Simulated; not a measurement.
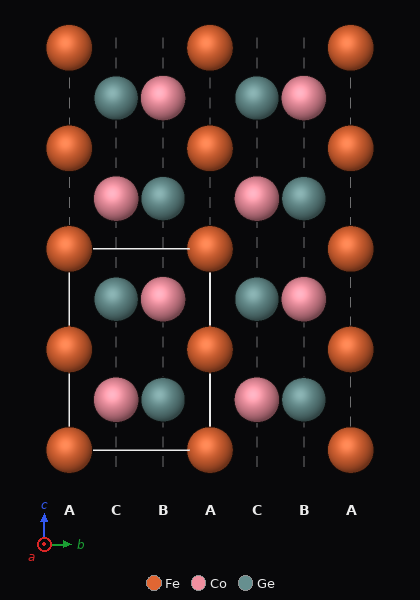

The picture looks along a close-packed row of the hexagonal mesh; c points upwards. The dashed lines mark the three columns A (0, 0), B (1/3, 2/3) and C (2/3, 1/3). The sequence starts with the first layer at or above the cell's origin.

The compound is FeCoGe, taken as the input geometry of an electronic-structure calculation (not necessarily at equilibrium).

Question: Give the sequence of layers in one repeat, with element and column.

Answer: Fe(A) – Ge(B)+Co(C) – Fe(A) – Co(B)+Ge(C) (four layers in 5.04 Å).

Heights of the layers:

```csv
layer,atoms (column),height (Å),to next (Å)
1,Fe(A),0.00,1.26
2,Ge(B)+Co(C),1.26,1.26
3,Fe(A),2.52,1.26
4,Co(B)+Ge(C),3.78,1.26
```

The PBE single point behind this (6 atoms in its input) took 2.4 min of wall time on one thread of Arm Neoverse V1, with a peak memory of 0.98 GiB. The host was shared, so the time is rough. The program was a development build.
